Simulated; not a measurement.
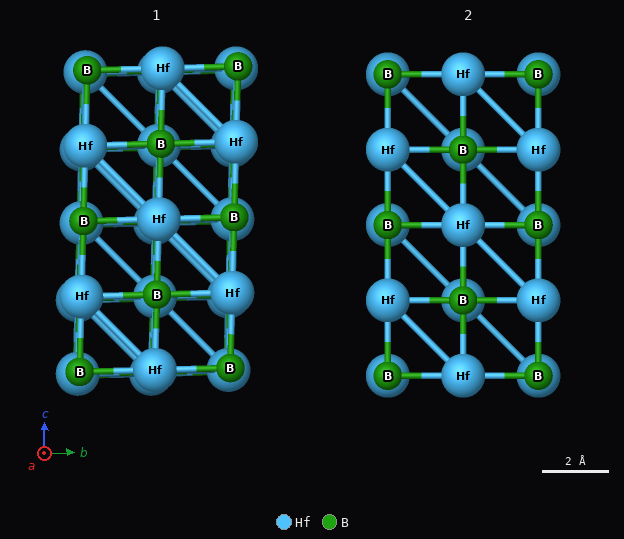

Two geometries of crystalline HfB (set up in Fm-3m) (coarse preliminary run), drawn at one scale. One is the start of a relaxation, the other its converged end. The picture is a ball-and-stick view of the conventional cell (4 times the calculation's cell), repeated 1 × 1 × 2 with one cell outlined, seen along the a axis. Lengths and directions refer to the drawn axes.

All numbers below come from DFT LDA, scalar-relativistic, plane waves, PAW. (plane-wave cutoff 420 eV; k-point mesh 2 × 2 × 2; occupations gaussian; smearing width 0.1 eV; no spin polarisation; cell relaxed at fixed volume; force threshold 0.04 eV/Å; at most 5 steps)

Q: Which of the two is the end point?

A: Structure 1 is the relaxed one. Case: input drawn at random. The atoms keep their places relative to the cell (all moves are under 0.005 Å). The drawn cell changes at constant volume: a = b = c 4.620 → 4.626 Å (+0.1 %), α 90.0° → 87.0°, β 90.0° → 87.0°, γ 90.0° → 87.0°. Some distances before and after: Hf–Hf 3.267 → 3.355 Å, Hf–Hf 3.267 → 3.185 Å. Among the angles between lasting bonds that change: Hf–B–Hf 90.0° → 93.0°, Hf–B–Hf 90.0° → 87.0°. The space group (tolerance 0.01 Å) goes from Fm-3m (No. 225) to R-3m (No. 166). After 3 accepted moves (5 points after the start) the energy has fallen by 40.6 meV per atom. All forces vanish by symmetry, so only the cell relaxes. The pressure goes from 16.91 to 14.87 GPa. The SCF was repeated twice at an unchanged geometry on a basis and grid sized afresh for the cell, which shifted the energy by 0.2 meV per atom at most.

Limits of the set-up: the k-point mesh may be coarse for a cell with partly filled bands.

The LDA fixed-volume relaxation behind this (2 atoms in its input) took 9.7 s of wall time on one thread (processor not recorded). Command: `dft run input.yaml --threads 1 --pin off --max-ram 1331MiB --backend cpu --events-out ev --progress --plain --runs-dir out`. The program was a development build.
